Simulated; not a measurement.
Cell and atoms:

```xyz
8
Lattice="5.1189 0.0000 0.0000 0.0000 7.2502 0.0000 0.0000 0.0000 8.8016" Properties=species:S:1:pos:R:3 pbc="T T T"
Cs    2.5594    0.0000    6.7670
Cs    2.5594    0.0000    2.0346
S     2.5594    2.5708    4.4008
S     2.5594    4.6794    4.4008
Cs    0.0000    3.6251    2.3662
Cs    0.0000    3.6251    6.4354
S     0.0000    6.1959    0.0000
S     0.0000    1.0543    0.0000
```

Give a crystallographic description of this input.

Its composition is CsS. It is body-centred orthorhombic, space group Immm (No. 71). There are 8 atoms in the cell: 4 Cs, 4 S. Cs is linked to six S at 3.44 to 3.49 Å. The coordination shell of S holds six Cs and one S (3.44 to 3.49 Å to Cs, 2.11 Å to S). With all bonds counted the structure is a three-dimensional framework. Leaving out the bonds to Cs, what remains is separate S2 groups.

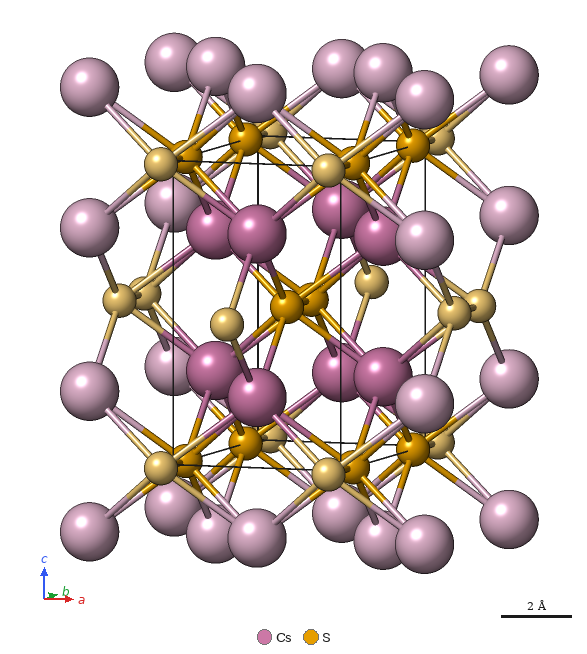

This ball-and-stick model is shown slightly off an axis. The frame is the conventional unit cell; atoms at its boundary are shown with their periodic copies. The first bonded neighbours in the surrounding cells are also shown, in fainter colours. Colours: caesium pink, sulfur orange.

Its origin is a structure as deposited in the Crystallography Open Database. Earlier steps of the study may have refined or changed the cell and positions. A calculation with the program used it as input.

Cost: the PBEsol phonon run behind this took 7.7 min (wall time) on 2 threads (processor not recorded). The command was `dft run input.yaml --threads 2 --pin off --max-ram 2211MiB --backend cpu --events-out ev --progress --plain --runs-dir out`. The program was a development build.
